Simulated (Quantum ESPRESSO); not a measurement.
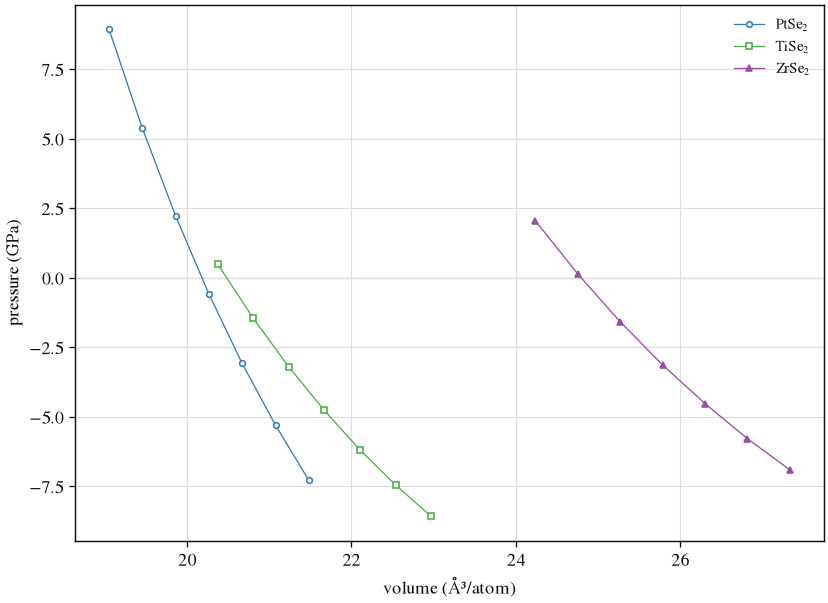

Plotted: pressure against volume, with one curve for each compound, for PtSe₂, TiSe₂ and ZrSe₂ (all in space group P-3m1 (No. 164)).

How it was computed, with Quantum ESPRESSO 7.5: plane-wave DFT, no spin polarisation; energies at scaled volumes of the given cell, shape and fractions fixed, counted from the fit's minimum, third-order Birch-Murnaghan fit. Level: LDA.

- occupations: Fermi–Dirac
- smearing width: 0.05 eV
- potentials: PseudoDojo 0.4.1 SR LDA standard
- wave cutoff: 1170 eV
- density cutoff: 4680 eV

Settings that differ: PtSe2: k mesh 8×8×5; TiSe2: k mesh 9×9×5; ZrSe2: k mesh 8×8×5.

> Order the curves by fitted equilibrium volume, smallest first.

PtSe₂ 20.180, TiSe₂ 20.480, ZrSe₂ 24.795 Å³/atom.

> Order the curves by fitted bulk modulus, smallest first.

ZrSe₂ 86.5, TiSe₂ 94.8, PtSe₂ 135.3 GPa.

> For PtSe₂: read off the course of the pressure.

It falls from 8.95 GPa at volume 19.05 Å³/atom to −7.28 GPa at 21.48 Å³/atom, and changes sign near 20.18 Å³/atom.

Limits of the calculation: spin-orbit coupling left out, heavy elements (PtSe2); the atomic fractions, and in a volume scan the shape, are frozen while scaling, which makes layered, chain and framework solids too stiff.

Run times: 3 timed runs behind this (LDA equation of state; inputs of 3 atoms) took 8.9 to 16 min of wall time each, on one thread of various Arm Neoverse and Intel Xeon processors. Launch command: `OMP_NUM_THREADS=1 pw.x -in pw.in > pw.out`. The hosts were shared, so the times are rough.
